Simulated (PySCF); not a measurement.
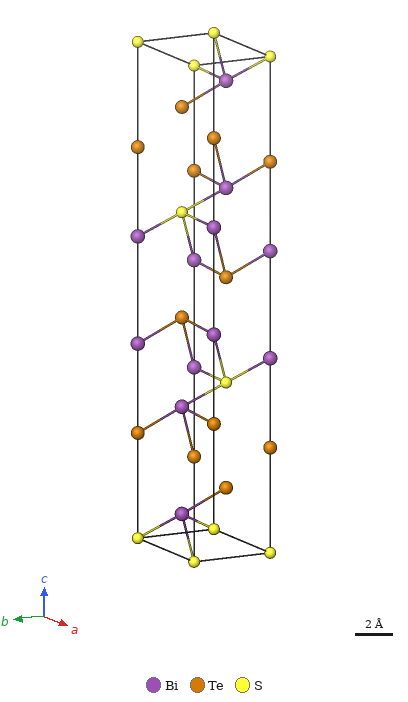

*The structure as given in the input (ball-and-stick view of the cell 3 times as large as that of the calculation, set on its symmetry axes, seen at an oblique angle).*

Near neighbours in the crystal (not all of them lie inside the picture): Bi has 3 S at 3.06 Å and 3 Te at 3.13 Å; Te has 3 Bi at 3.13 Å; S has 6 Bi at 3.06 Å.

## Run report: Bi2Te2S, density-of-states run

- system: Bi2Te2S (5 atoms in the cell)
- method: Kohn-Sham DFT of a periodic cell in Gaussian orbitals, PBEsol, DZVP-MOLOPT-SR/GTH-PBE (PySCF 2.14.0)

The structure derives from an entry of the Crystallography Open Database. The run did not end well.

Output
```
Discarded 0 diffused primitive functions, 0 contracted functions
time reversal: False
k-points in IBZ                         weights
  0:  0.000000,  0.000000,  0.000000    1/343
  1:  0.571429, -0.000000, -0.000000    6/343
  2:  0.571429,  0.428571, -0.000000    6/343
  3:  0.571429,  0.571429, -0.000000    6/343
  4:  0.571429,  0.571429,  0.428571    6/343
  5:  0.571429,  0.571429,  0.571429    2/343
  6:  0.714286,  0.000000,  0.000000    6/343
  7:  0.714286,  0.285714,  0.000000    6/343
  8:  0.714286,  0.428571,  0.000000    12/343
  9:  0.714286,  0.428571,  0.428571    6/343
 10:  0.714286,  0.571429, -0.000000    12/343
 11:  0.714286,  0.571429,  0.285714    12/343
 12:  0.714286,  0.571429,  0.428571    12/343
 13:  0.714286,  0.571429,  0.571429    6/343
 14:  0.714286,  0.714286,  0.000000    6/343
 15:  0.714286,  0.714286,  0.285714    6/343
 16:  0.714286,  0.714286,  0.428571    6/343
 17:  0.714286,  0.714286,  0.571429    6/343
 18:  0.714286,  0.714286,  0.714286    2/343
 19:  0.857143, -0.000000, -0.000000    6/343
 20:  0.857143,  0.142857, -0.000000    6/343
 21:  0.857143,  0.285714, -0.000000    12/343
 22:  0.857143,  0.285714,  0.285714    6/343
 23:  0.857143,  0.428571, -0.000000    12/343
 24:  0.857143,  0.428571,  0.285714    12/343
 25:  0.857143,  0.428571,  0.428571    6/343
 26:  0.857143,  0.571429,  0.000000    12/343
 27:  0.857143,  0.571429,  0.142857    12/343
 28:  0.857143,  0.571429,  0.285714    12/343
 29:  0.857143,  0.571429,  0.428571    12/343
 30:  0.857143,  0.571429,  0.571429    6/343
 31:  0.857143,  0.714286,  0.000000    12/343
 32:  0.857143,  0.714286,  0.142857    12/343
 33:  0.857143,  0.714286,  0.285714    12/343
 34:  0.857143,  0.714286,  0.428571    12/343
 35:  0.857143,  0.714286,  0.571429    12/343
 36:  0.857143,  0.714286,  0.714286    6/343
 37:  0.857143,  0.857143,  0.000000    6/343
 38:  0.857143,  0.857143,  0.142857    6/343
 39:  0.857143,  0.857143,  0.285714    6/343
 40:  0.857143,  0.857143,  0.428571    6/343
 41:  0.857143,  0.857143,  0.571429    6/343
 42:  0.857143,  0.857143,  0.714286    6/343
 43:  0.857143,  0.857143,  0.857143    2/343

******** <class 'pyscf.pbc.scf.smearing.SmearingKsymAdaptedKRKS'> ********
method = SmearingKsymAdaptedKRKS
initial guess = minao
damping factor = 0
level_shift factor = 0
DIIS = <class 'pyscf.scf.diis.CDIIS'>
diis_start_cycle = 1
diis_space = 8
diis_damp = 0
SCF conv_tol = 1e-07
SCF conv_tol_grad = None
SCF max_cycles = 60
direct_scf = True
direct_scf_tol = 1e-13

******** PBC SCF flags ********
N kpts (BZ) = 343
N kpts (IBZ) = 44
Exchange divergence treatment (exxdiv) = ewald
    madelung (= occupied orbital energy shift) = 0.024665122443307194
    Total energy shift due to Ewald probe charge = -1/2 * Nelec*madelung = -0.345311714206
DF object = <pyscf.pbc.df.fft.FFTDF object>
XC functionals = pbesol
small_rho_cutoff = 0
Uniform grid, mesh = [73 73 73]
Set gradient conv threshold to 0.000316228
nelec by numeric integration = 27.999999999999066
init E= -37.0497581339163
    sigma = 0.00183747  Optimized mu = 0.226142697257  entropy = 0.00683951899911
nelec by numeric integration = 27.999999999909946
    Total E(T) = -37.2219277260461  Free energy = -37.221940293457  E0 = -37.2219340097515
cycle= 1 E= -37.2219277260461  delta_E= -0.172  |g|= 9.23  |ddm|= 26.6
    sigma = 0.00183747  Optimized mu = 0.211074446311  entropy = 0.000111270152598
nelec by numeric integration = 28.000000000108486
    Total E(T) = -22.9037947470079  Free energy = -22.9037949514635  E0 = -22.9037948492357
cycle= 2 E= -22.9037947470079  delta_E= 14.3  |g|= 57.2  |ddm|= 56.1
    sigma = 0.00183747  Optimized mu = 0.207330422078  entropy = 0.0052468611495
nelec by numeric integration = 28.000000000077602
    Total E(T) = -36.2656267740262  Free energy = -36.2656364149761  E0 = -36.2656315945011
cycle= 3 E= -36.2656267740262  delta_E= -13.4  |g|= 17.9  |ddm|= 41.7
    sigma = 0.00183747  Optimized mu = 0.202584628804  entropy = 0.0080108455748
nelec by numeric integration = 28.000000000037254
    Total E(T) = -37.1313768985716  Free energy = -37.13139161826  E0 = -37.1313842584158
cycle= 4 E= -37.1313768985716  delta_E= -0.866  |g|= 10.5  |ddm|= 7.81
    sigma = 0.00183747  Optimized mu = 0.203309906055  entropy = 0.00359643901408
nelec by numeric integration = 27.999999999985178
    Total E(T) = -37.5312592909454  Free energy = -37.5312658992942  E0 = -37.5312625951198
cycle= 5 E= -37.5312592909454  delta_E= -0.4  |g|= 1.85  |ddm|=   11
    sigma = 0.00183747  Optimized mu = 0.203518944548  entropy = 0.00867983135548
nelec by numeric integration = 27.99999999995768
    Total E(T) = -37.5571926678423  Free energy = -37.557208616772  E0 = -37.5572006423071
cycle= 6 E= -37.5571926678423  delta_E= -0.0259  |g|= 1.56  |ddm|= 4.54
    sigma = 0.00183747  Optimized mu = 0.203838266627  entropy = 0.00483516478231
nelec by numeric integration = 27.99999999996133
    Total E(T) = -37.5678349242676  Free energy = -37.5678438087378  E0 = -37.5678393665027
cycle= 7 E= -37.5678349242676  delta_E= -0.0106  |g|= 0.137  |ddm|= 2.28
```

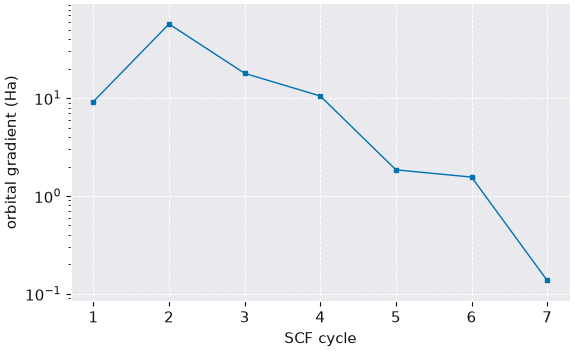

*Convergence of the self-consistent field: orbital gradient against the SCF cycle.*

The run ended after 7 cycles.

```
    sigma = 0.00183747  Optimized mu = 0.203892167378  entropy = 0.00558146998704
```

This output came from the following input.

The input
```python
import json
import numpy as np
from pyscf.pbc import gto, scf, dft, df

cell = gto.Cell()
cell.basis = {'Bi': 'DZVP-MOLOPT-SR-GTH-q5', 'S': 'DZVP-MOLOPT-SR-GTH-q6', 'Te': 'DZVP-MOLOPT-SR-GTH-q6'}
cell.pseudo = {'Bi': 'GTH-PBE-q5', 'S': 'GTH-PBE-q6', 'Te': 'GTH-PBE-q6'}
cell.fromfile('Bi2Te2S.cif')
cell.ke_cutoff = 66  # hartree
cell.exp_to_discard = 0.02
cell.precision = 1e-08
cell.space_group_symmetry = True
cell.symmorphic = False
cell.max_memory = 5880  # MB
cell.verbose = 4
cell.build()

res = {}
kpts = cell.make_kpts([7, 7, 7], space_group_symmetry=True, time_reversal_symmetry=True)
cell.space_group_symmetry = False  # the mesh holds the operations; no search on the supercells of the integral code
mf = dft.KRKS(cell, kpts, xc='pbesol')
mf = mf.multigrid_numint()
mf = mf.smearing(sigma=0.00183747, method='fermi')  # hartree
mf.conv_tol = 1e-07
mf.max_cycle = 60

mf.kernel()
res.update(converged=bool(mf.converged), e_tot=mf.e_tot, nelec=cell.nelectron, nao=cell.nao, mesh=list(map(int, cell.mesh)), a=cell.lattice_vectors().tolist(), coords=cell.atom_coords().tolist(),
           mo_energy=[np.real(x).tolist() for x in mf.mo_energy], mo_occ=[np.real(x).tolist() for x in mf.mo_occ])
res.update(e_free=mf.e_free, e_zero=mf.e_zero)
res.update(kpts=kpts.kpts_scaled_ibz.tolist(), weights=kpts.weights_ibz.tolist())
res['parts'] = {k: float(np.real(v)) for k, v in mf.scf_summary.items() if np.isscalar(v)}
json.dump(res, open('results.json', 'w'))
if not mf.converged:
    raise SystemExit('SCF not converged')

print('levels (eV)')
for i, kp in enumerate(res['kpts'][:40]):
    print('k %7.4f %7.4f %7.4f  ' % tuple(kp), ' '.join('%.3f' % (x * 27.211386) for x in res['mo_energy'][i][:19]))

mf = mf.to_khf()  # unfold to the whole mesh
kpts = mf.kpts
# Mulliken populations
dm, s = np.asarray(mf.make_rdm1()), np.asarray(mf.get_ovlp())
sites = cell.aoslice_by_atom()[:, 2:]
tot = np.einsum('kij,kji->i', dm, s).real / len(kpts)
res['mulliken'] = [cell.atom_charge(i) - tot[a0:a1].sum() for i, (a0, a1) in enumerate(sites)]
print('Mulliken charges', np.round(res['mulliken'], 5))

# density of states, Gaussians of 0.15 eV
e = np.asarray(mf.mo_energy).real.reshape(1, -1) * 27.211386
ef = mf.get_fermi()
ef = np.max(ef) * 27.211386
x = np.arange(-15, 10.01, 0.1) + round(ef, 1)
dos = np.exp(-((x[:, None, None] - e) / 0.15) ** 2 / 2).sum(-1).T / (0.15 * np.sqrt(2 * np.pi) * len(kpts)) * 2
res.update(dos_e=x.tolist(), dos=dos.tolist())
for a, b in zip(x[::5], dos.T[::5]):
    print('%8.2f' % a, ' '.join('%9.4f' % y for y in b))

# density on a uniform mesh
grids = dft.gen_grid.UniformGrids(cell)
grids.mesh = [53, 53, 53]
grids.build()
ni = dft.numint.KNumInt()
rho = [ni.get_rho(cell, x, grids, kpts) for x in [dm]]
np.save('rho.npy', np.reshape(rho, (-1, *grids.mesh)))
res['done'] = True
json.dump(res, open('results.json', 'w'))
```

File Bi2Te2S.cif
```
data_Bi2Te2S
_cell_length_a 10.33000000
_cell_length_b 10.33000000
_cell_length_c 10.33000000
_cell_angle_alpha 24.17000000
_cell_angle_beta 24.17000000
_cell_angle_gamma 24.17000000
_space_group_name_H-M_alt 'P1'
_space_group_name_Hall 'P 1'
_space_group_IT_number 1
loop_
_space_group_symop_operation_xyz
'x,y,z'
loop_
_atom_site_label
_atom_site_type_symbol
_atom_site_symmetry_multiplicity
_atom_site_Wyckoff_symbol
_atom_site_fract_x
_atom_site_fract_y
_atom_site_fract_z
_atom_site_occupancy
Bi1 Bi 1 a 0.3920000000 0.3920000000 0.3920000000 1
Bi2 Bi 1 a 0.6080000000 0.6080000000 0.6080000000 1
Te1 Te 1 a 0.7880000000 0.7880000000 0.7880000000 1
Te2 Te 1 a 0.2120000000 0.2120000000 0.2120000000 1
S1 S 1 a 0.0000000000 0.0000000000 0.0000000000 1
```

Run as:
```bash
OMP_NUM_THREADS=4 python -u run.py > log
```

What the run reported

- outcome: stopped at the time limit
- space group (tolerance 0.01 Å): R-3m (166)
- hardware: 4 threads of AMD EPYC (Zen 3), 192 GiB of memory available, shared host
- wall time: 50 min (CPU time 3.2 h)
- peak memory: 5.5 GiB

Diagnosis

The run was cut off by its time limit, so the output is incomplete.
